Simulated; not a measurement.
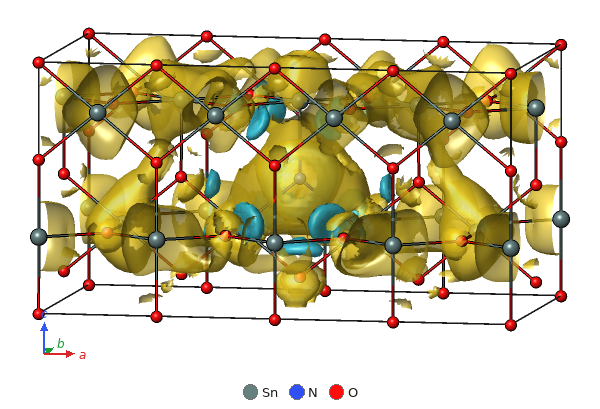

The picture shows: N on an oxygen site in SnO2 (48-site supercell, charge −1 at the neutral defect's positions). Change of density from the neutral defect, for each electron added, positive where density is gained: yellow surfaces at +0.003 and cyan ones at −0.003 1/Å³, in the supercell (defect at the centre) seen slightly off an axis (the regions close to the nuclei are left out). Cores are masked to 0.9 Å (Sn), 0.6 Å (N) and 0.6 Å (O).

Host space group Imma; k mesh 1×2×2, Gaussian smearing of 0.05 eV; spin-polarised; the charge is compensated by a uniform background, with no correction for the cell's size. The host cell comes from a database of computed structures, not from a measurement. Periodic copies of the defect are only 6.8 Å apart, so its states may overlap. The defect started at one place with small seeded moments; other sites and spin states weren't tried.

The calculation used an electronic-structure code, DFT PBE, scalar-relativistic, plane waves, PAW.

In a PAW calculation such maps are meaningful between the atoms, not at the nuclei.

Where does the charge come from or go?

The map is the change of the whole density, so it holds the host's screening as well as the carrier: about 15 % of it stands above the even share that like atoms far from the site hold, and about 25 % lies on the four atoms within 2.2 Å of the site, out of 48. The largest shares are on the N atom at the site (15 %).
- Shares are sums over atomic cells sized by the Bader volumes.
- The moment goes from 1.0 to 0.5 μB; a value that isn't whole means levels partly filled, by the smearing or over the k-points.
- The charged cell has no gap at its Fermi level and the moment changes by less than the charge: the charge is exchanged largely with partly filled bands or levels, so in this small cell it isn't a clean charge state of the defect, whatever the isolated defect does.

Run times: 97 s (charged defect), 6.6 s (perfect supercell) and 100 s (neutral defect), on 4 threads of Intel(R) Xeon(R) 6975P-C (Granite Rapids), with other jobs on the host.
